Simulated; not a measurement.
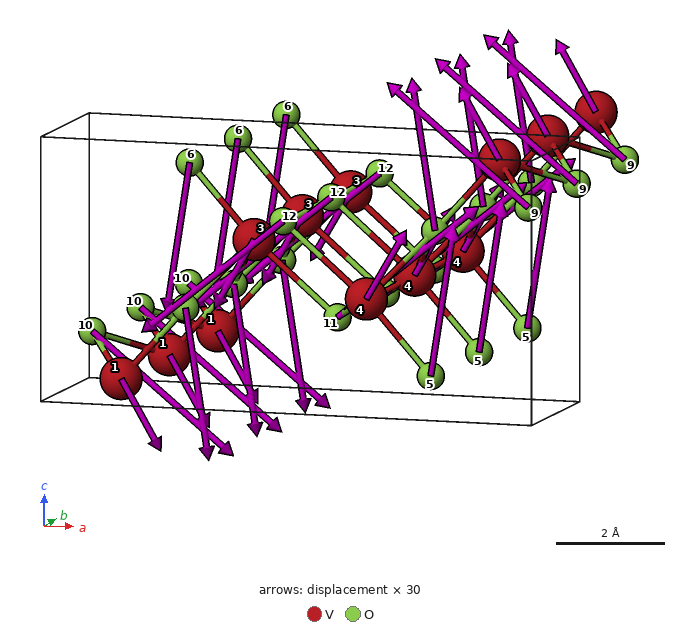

This is a relaxation of solid VO$_{2}$ (a generated structure, set up in Pnma). The starting structure is drawn; purple arrows show the displacements, 30 times their true length.

A ball-and-stick model of the cell of the calculation, repeated 1 × 3 × 1 with one cell outlined, seen slightly off an axis.

Method: DFT, PBE, plane-wave PAW, default files, scalar-relativistic, frozen cores.

Input
```yaml
crystal:
  lattice:
    - [9.5741644025, 0.0, 0.0]
    - [0.0, 2.9874655697, 0.0]
    - [0.0, 0.0, 4.9859067016]
  atoms:
    - { symbol: V, position: [0.1390973074, 0.25, 0.0767755523], spin: 1.0 }
    - { symbol: V, position: [0.8609026926, 0.75, 0.9232244477], spin: 1.0 }
    - { symbol: V, position: [0.3609026926, 0.75, 0.5767755523], spin: 1.0 }
    - { symbol: V, position: [0.6390973074, 0.25, 0.4232244477], spin: 1.0 }
    - { symbol: O, position: [0.7702608775, 0.25, 0.1440126076] }
    - { symbol: O, position: [0.2297391225, 0.75, 0.8559873924] }
    - { symbol: O, position: [0.7297391225, 0.75, 0.6440126076] }
    - { symbol: O, position: [0.2702608775, 0.25, 0.3559873924] }
    - { symbol: O, position: [0.9690037501, 0.25, 0.7987313311] }
    - { symbol: O, position: [0.0309962499, 0.75, 0.2012686688] }
    - { symbol: O, position: [0.5309962499, 0.75, 0.2987313312] }
    - { symbol: O, position: [0.4690037501, 0.25, 0.7012686689] }
magnetization:
  spin_polarized: true
kpoints:
  mp_grid: { grid: [4, 12, 8] }
scf:
  occupations: { method: fermi_dirac, width: 0.05 }
hamiltonian:
  xc: pbe
  pseudopotentials: { kind: paw, frozen_core: stored }
output:
  forces: true
  stress: true
  populations: true
  efg: { quadrupole_moments_barn: { V: -0.052, O: -0.02558 } }
relax:
  f_tol: 0.02
  max_steps: 60
```

Launched with:
```bash
dft run input.yaml --threads 4 --pin off --max-ram 8192MiB --backend cpu --events-out ev --progress --plain --runs-dir out
```

Question: Which element moves most?

Answer: Oxygen: up to 0.12 Å, against 0.05 Å for vanadium.

Question: What happened in the run?

Answer: The largest moves, 0.12 Å, are those of O9, O10, O11 and O12. O12 goes along [−2 0 −3]. By element the largest moves are O 0.12 Å, V 0.05 Å. The lattice vectors keep their values. Near-neighbour distances that change, for instance: V1–O8 1.875 → 1.830 Å, V1–O10 1.920 → 1.876 Å, V1–O9 2.139 → 2.158 Å, V1–O6 2.048 → 2.059 Å. Bond angles that change, for instance: O6–V3–O11 172.5° → 168.8°, O12–V3–O12 102.1° → 105.5°, V1–O10–V1 102.1° → 105.5°. The space group stays Pnma (No. 62). After 5 geometry steps the energy has fallen by 13.4 meV per atom. The largest force component goes from 0.65 to 0.0076 eV/Å. Cost: 56 s on 4 threads of AMD EPYC 9R45 (Zen 5), on a shared host, peak memory 1.9 GiB.
